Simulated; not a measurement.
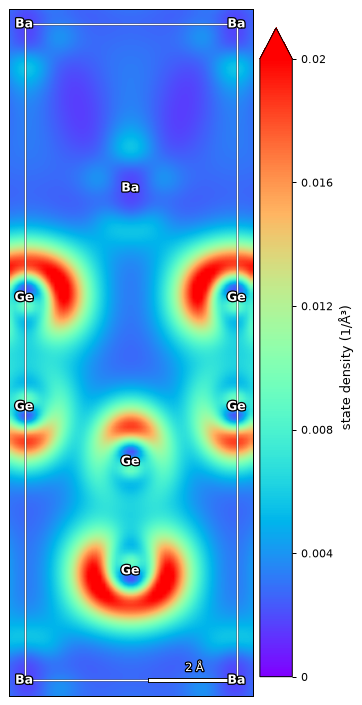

The picture shows: BaGe$_{2}$. Density of the Kohn–Sham states from −0.25 to +0.25 eV about the Fermi level (the states at the Fermi level), scaled to one electron a cell: a map on the (010) plane of the conventional cell.

Space group I4_1/amd.

These are results of DFT PBE, scalar-relativistic, plane waves, PAW, not measurements.

Core electrons are frozen (PAW), so the fields are smoothed inside the atomic spheres.

The calculation's input:

```
crystal:
  lattice:
    - [0.0, -4.769, 0.0]
    - [4.769, 0.0, 0.0]
    - [-2.3845, 2.3845, 7.3685]
  atoms:
    - { symbol: Ba, position: [0.0, 0.0, 0.0] }
    - { symbol: Ba, position: [0.75, 0.25, 0.5] }
    - { symbol: Ge, position: [0.41678, 0.41678, 0.83356] }
    - { symbol: Ge, position: [0.16678, 0.66678, 0.33356] }
    - { symbol: Ge, position: [0.33322, 0.83322, 0.66644] }
    - { symbol: Ge, position: [0.58322, 0.58322, 0.16644] }
basis:
  ecutwfc: 420
  fft_grid_basis: typed
kpoints:
  mp_grid: { grid: [8, 8, 8] }
hamiltonian:
  xc: pbe
  pseudopotentials: { kind: paw }
scf:
  occupations: { method: gaussian, width: 0.05 }
  n_extra_bands: 6
output:
  forces: true
  stress: false
  eigenvalues: true
  bader: false
  write_density: false
  volumetric_format: npy
  band_densities:
    - { e_range: [-0.25, 0.25] }
    - { e_range: [-1.2, 0.0] }
    - { e_range: [0.0, 1.2] }
    - { e_range: [-10.73, -7.14] }
    - { e_range: [-7.14, -3.57] }
    - { e_range: [-13.3, -12.56] }
    - { e_range: [-24.4, -24.04] }
  dos:
    e_range: [-30, 8]
    de: 0.02
    method: { smearing: { sigma: 0.03, scheme: gaussian } }
    projected: { site_lists: { Ba: [Ba], Ge: [Ge] } }
checkpoint:
  read: start.run
  write: ck
  compress: false
  write_wavefunctions: false
  write_every: 100000
```

Run with:

```sh
dft run input.yaml --threads 2 --pin off --max-ram 4096MiB --backend cpu --events-out ev --progress --plain --runs-dir out
```

The picture shows the conventional cell (a = 4.77 Å, b = 4.77 Å, c = 14.74 Å, α = 90.00°, β = 90.00°, γ = 90.00°).

> Which atoms and orbitals make up these states?

Projected on a minimal set of atomic orbitals (Löwdin), they are Ge 4p (85 %) and Ge 4s (10 %). In space (atomic cells sized by Bader volumes) the density divides as Ge about 75 % and Ba about 25 %. The two measures disagree here: the projection uses a minimal set of atomic orbitals, while the spatial cells share out diffuse density by volume.

The run took 36 s on 2 threads of Arm Neoverse N1 (shared host), peak memory 0.61 GiB.
